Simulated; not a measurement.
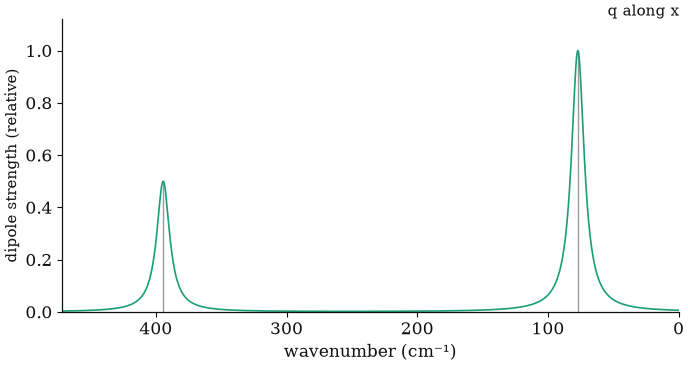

Plotted: polar optical modes, transverse and longitudinal, approaching the zone centre along x for BaO, space group Fm-3m (No. 225). Lines are broadened by Lorentzians of 12 cm⁻¹ full width; the spectrum is scaled to its strongest line.

The given structure:
```
CELL_PARAMETERS angstrom
0.00000 2.74490 2.74490
2.74490 0.00000 2.74490
2.74490 2.74490 0.00000
ATOMIC_POSITIONS crystal
Ba 0.00000 0.00000 0.00000
O 0.50000 0.50000 0.50000
```

Method: optical phonons of an insulator on the approach to the zone centre along x, y and z with the field of polar modes, imaginary frequencies are negative; plane waves with PAW datasets. Level: PBEsol, no spin polarisation.

wave cutoff 420 eV; k mesh 8×8×8; occupations fixed; pressure 0 GPa.

Which of the stronger lines are transverse and which longitudinal?

Answer. The transverse (TO, twofold) lines lie at 77.1 and the longitudinal (LO) ones at 394.4 cm⁻¹, the same along x, y and z by the cubic symmetry.

The computed values:

```tsv
at	frequency (cm⁻¹)	degeneracy	dipole strength ((D/Å)²/amu)
x	77.1	2	24.8
x	394.4	1	12.4
```

Time and hardware: the PBEsol phonon run behind this needed 25 s on one thread of Intel Xeon Platinum 8259CL (Skylake/Cascade Lake), with a peak memory of 0.57 GiB. Launch command: `dft run input.yaml --threads 1 --pin off --max-ram 4096MiB --backend cpu --events-out ev --progress --plain --runs-dir out`. The host was shared with other jobs. The program was a development build.
